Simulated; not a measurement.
## Single-point calculation of SrTiO3 (part 2 of 2)

SrTiO3 (slab, 15 atoms in the cell); DFT PBEsol, scalar-relativistic, plane waves, PAW, no spin polarisation; cutoff 420 eV, 7×7×1 k-mesh, Gaussian smearing of 0.05 eV. The structure derives from an entry of the Crystallography Open Database. It belongs to a series of runs on one base structure; here: vacuum: 22.

Geometry of the input (Å; fractional positions):
```
3.8911  0.0000  0.0000
0.0000  3.8911  0.0000
0.0000  0.0000  31.7278
Ti 0.5000  0.5000  0.3467
O  0.0000  0.5000  0.3467
O  0.5000  0.0000  0.3467
Sr 0.0000  0.0000  0.4080
O  0.5000  0.5000  0.4080
Ti 0.5000  0.5000  0.4693
O  0.0000  0.5000  0.4693
O  0.5000  0.0000  0.4693
Sr 0.0000  0.0000  0.5307
O  0.5000  0.5000  0.5307
Ti 0.5000  0.5000  0.5920
O  0.0000  0.5000  0.5920
O  0.5000  0.0000  0.5920
Sr 0.0000  0.0000  0.6533
O  0.5000  0.5000  0.6533
```

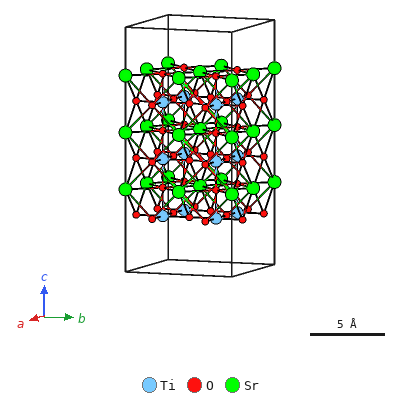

The structure as given in the input (ball-and-stick view of the 2 × 2 repeat of the cell, with the vacuum cut short, seen slightly off an axis). An atom can appear more than once, as a periodic image.

### Output, continued
```
--- Forces (eV/Å), atoms counted from 1 ---
  atom   1  Ti    -0.00000000     0.00000000     2.05599725
  atom   2  O     -0.00000000     0.00000000    -0.27973825
  atom   3  O     -0.00000000     0.00000000    -0.27973825
  atom   4  Sr    -0.00000000     0.00000000    -0.73091157
  atom   5  O      0.00000000     0.00000000    -0.85753415
  atom   6  Ti     0.00000000     0.00000000     0.07252580
  atom   7  O      0.00000000     0.00000000     0.05970608
  atom   8  O      0.00000000     0.00000000     0.05970608
  atom   9  Sr    -0.00000000     0.00000000    -0.11623737
  atom  10  O     -0.00000000     0.00000000    -0.19304180
  atom  11  Ti     0.00000000     0.00000000     0.76257731
  atom  12  O      0.00000000     0.00000000     0.06777162
  atom  13  O      0.00000000     0.00000000     0.06777162
  atom  14  Sr     0.00000000     0.00000000    -1.53720430
  atom  15  O      0.00000000     0.00000000     0.84837373
  max |Σ_I F_I| component: 2.38e-5 eV/Å
--- Stress (GPa, compression-positive) ---
       -2.081975       0.000000      -0.000000
        0.000000      -2.081975       0.000000
       -0.000000       0.000000      -1.287983
  P = ⅓ Tr σ = -1.8173 GPa (-18.173 kbar)
--- Band table (eV; the first three rows and the last of 10) ---
  k-point 0: bands = ["-55.1139", "-55.0766", "-55.0741", "-32.8270", "-31.6619", "-31.6212", "-31.5161", "-31.4934", "-31.4934", "-31.4813", "-31.4813", "-31.4386", "-31.3398", "-31.3398", "-31.2526", "-16.6936", "-16.4505", "-15.7172", "-15.4837", "-15.3457", "-15.3341", "-15.1299", "-14.7364", "-14.6962", "-14.6962", "-14.6321", "-14.6074", "-13.6018", "-13.6018", "-13.3355", "-13.3091", "-13.3091", "-12.8812", "-3.0601", "-2.2970", "-1.9871", "-1.9871", "-1.8731", "-1.8731", "-1.6770", "-1.3744", "-1.3744", "-1.0625", "-0.9718", "-0.9718", "-0.9649", "-0.5426", "-0.5003", "-0.4415", "-0.4415", "-0.2124", "-0.2124", "0.1533", "0.3144", "0.3144", "0.3657", "0.5294", "0.5294", "1.1795", "1.1795", "2.8569", "2.9375", "2.9527", "3.1000", "3.1000", "3.3784", "3.8170", "3.8170", "4.1505", "4.5346", "4.5346", "4.6269", "5.1922", "5.3537", "5.4509"]
  k-point 1: bands = ["-55.1137", "-55.0763", "-55.0739", "-32.8234", "-31.6553", "-31.6205", "-31.5314", "-31.5024", "-31.4928", "-31.4858", "-31.4807", "-31.4388", "-31.3583", "-31.3392", "-31.2444", "-16.6101", "-16.4022", "-15.7098", "-15.5143", "-15.3625", "-15.3302", "-15.1155", "-15.0669", "-14.6902", "-14.6876", "-14.5856", "-14.2637", "-13.5911", "-13.4926", "-13.3568", "-13.2980", "-13.2037", "-12.9096", "-3.0768", "-2.4741", "-2.2070", "-2.1434", "-2.0861", "-1.9915", "-1.8856", "-1.6758", "-1.4598", "-1.3611", "-1.0885", "-1.0629", "-0.8650", "-0.6704", "-0.5720", "-0.4249", "-0.3878", "-0.2643", "-0.1919", "-0.1134", "0.0225", "0.0951", "0.2810", "0.3749", "0.3865", "0.7796", "0.8723", "3.1004", "3.1166", "3.3046", "3.3743", "3.4581", "3.8276", "3.8343", "3.9369", "4.3519", "4.5411", "4.5575", "4.7169", "5.3977", "5.6797", "5.8116"]
  k-point 2: bands = ["-55.1131", "-55.0758", "-55.0732", "-32.8152", "-31.6457", "-31.6204", "-31.5529", "-31.5335", "-31.4914", "-31.4835", "-31.4793", "-31.4457", "-31.3946", "-31.3380", "-31.2313", "-16.4999", "-16.3055", "-15.7122", "-15.6032", "-15.4350", "-15.2859", "-15.2318", "-14.9911", "-14.6736", "-14.6683", "-14.5098", "-13.9187", "-13.5670", "-13.3834", "-13.2844", "-13.2729", "-13.0151", "-12.9546", "-3.1507", "-3.0837", "-2.7996", "-2.7307", "-2.3984", "-2.1605", "-1.9930", "-1.9721", "-1.9080", "-1.6618", "-1.4604", "-1.3144", "-1.2562", "-1.0117", "-0.8966", "-0.6701", "-0.6559", "-0.6137", "-0.3896", "-0.2446", "-0.0516", "0.0250", "0.1627", "0.3359", "0.4160", "0.4395", "0.5342", "3.1715", "3.6168", "3.8533", "4.1317", "4.1890", "4.1931", "4.3987", "4.5494", "4.6370", "4.7566", "4.8537", "4.9589", "5.8885", "6.0183", "6.1654"]
  k-point 9: bands = ["-55.1113", "-55.0742", "-55.0714", "-32.7892", "-31.6113", "-31.5812", "-31.5626", "-31.5564", "-31.5521", "-31.5440", "-31.5240", "-31.4569", "-31.4040", "-31.4020", "-31.2304", "-15.8161", "-15.6036", "-15.5952", "-15.2831", "-15.2571", "-15.2461", "-15.0116", "-14.8052", "-14.6247", "-14.4635", "-14.4275", "-14.3864", "-13.6960", "-13.5588", "-13.5382", "-13.2801", "-13.1202", "-13.0945", "-3.5939", "-3.5350", "-3.4746", "-3.2320", "-3.1451", "-3.0855", "-2.9811", "-2.8106", "-2.7320", "-2.6854", "-2.6189", "-2.3507", "-2.3052", "-2.2125", "-1.8808", "-1.5007", "-1.4923", "-0.5205", "-0.3334", "-0.2695", "0.2923", "0.3354", "0.6819", "0.7431", "0.8127", "0.8736", "1.8411", "4.8266", "4.8751", "5.0120", "5.0805", "5.2084", "5.2479", "5.3093", "5.3254", "5.3554", "5.6864", "5.7649", "6.0802", "6.6859", "7.2023", "7.5291"]
```

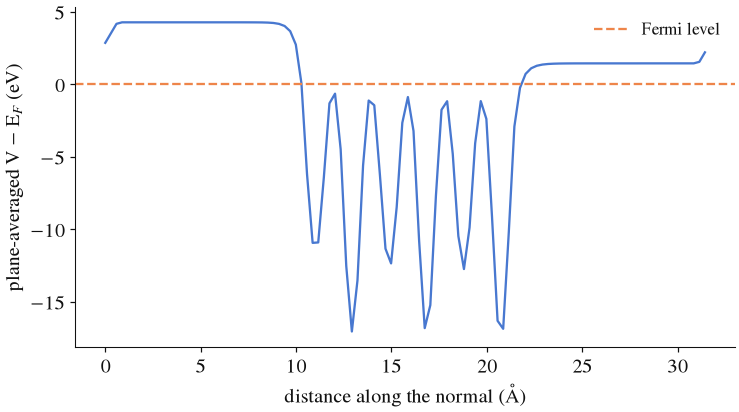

Plane average of the electrostatic potential energy of an electron across the cell, from the Fermi level. The vacuum level lies 1.46 eV above the Fermi level on the upper side and 4.29 eV on the lower.

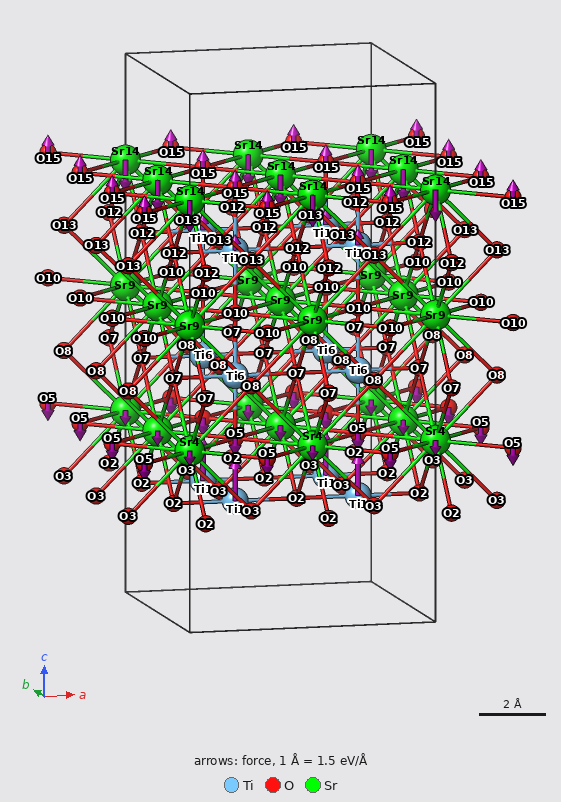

Forces on the atoms as pink arrows (ball-and-stick view of the 2 × 2 repeat of the cell, with the vacuum cut short, seen slightly off an axis; bonded neighbours outside the cell are drawn too; atoms are numbered from 1 in the order of the input); the smallest are left out. The largest act on Ti1 (2.06 eV/Å); Sr14 (1.54 eV/Å); O5 (0.86 eV/Å); O15 (0.85 eV/Å), among others. The geometry is not a stationary point of this energy.

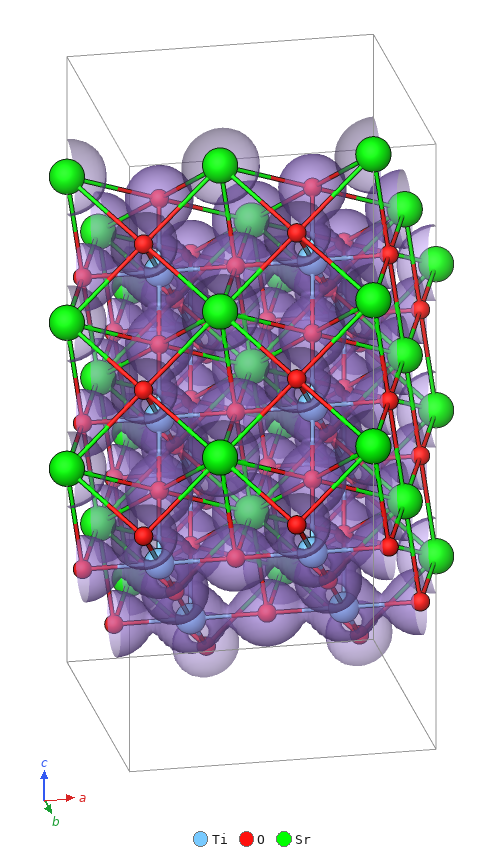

Isosurface of the valence pseudo-density at 0.6 e/Å³ (purple), seen at an oblique angle. Sticks mark near contacts. At this value the density is joined into sheets; it holds about 75 % of the electrons treated as valence (semicore included). It is pinched off along the Sr–O (2.75 Å) contacts. On the grid the lowest density along these lines, outside the cores, is 0.7 e/Å³ (Ti–O, 1.95 Å) and 0.15 e/Å³ (Sr–O, 2.75 Å). In a PAW calculation such maps are meaningful between the atoms, not at the nuclei.

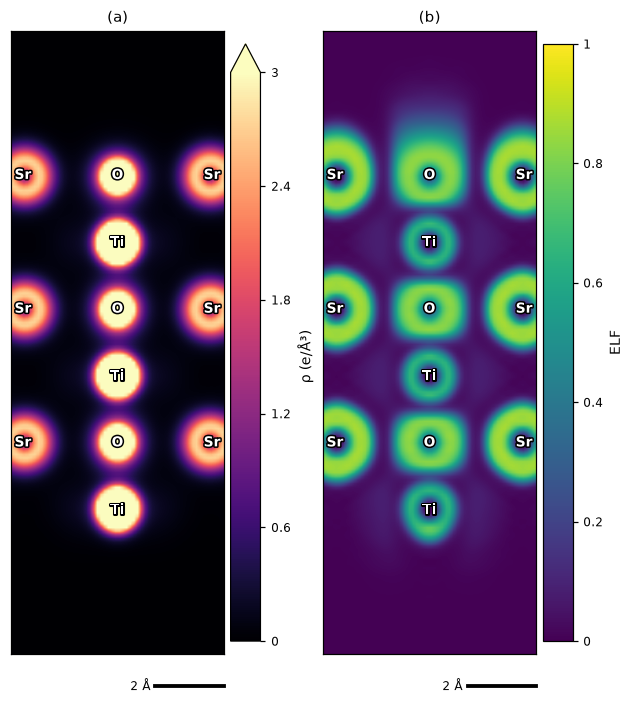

(a) valence charge density (pseudo); (b) electron localisation function on the (110) plane of the calculation cell, a cut from vacuum to vacuum. Ti–O (1.95 Å): the density is about 0.7 e/Å³ at the midpoint; the ELF is about 0.20 at the midpoint. The density dies away to nearly zero in the vacuum. The strong features right at Ti and Sr lie inside the PAW spheres (semicore, d or f shells) and say nothing about bonding.

The PBEsol single point behind this (15 atoms in its input) took 23 s of wall time on 2 threads of Intel Xeon Platinum 8488C (Sapphire Rapids), with a peak memory of 0.94 GiB. Launch command: `dft run input.yaml --threads 2 --pin off --max-ram 5120MiB --backend cpu --events-out ev --progress --plain --runs-dir out`. The host was shared, and the program was a development build.
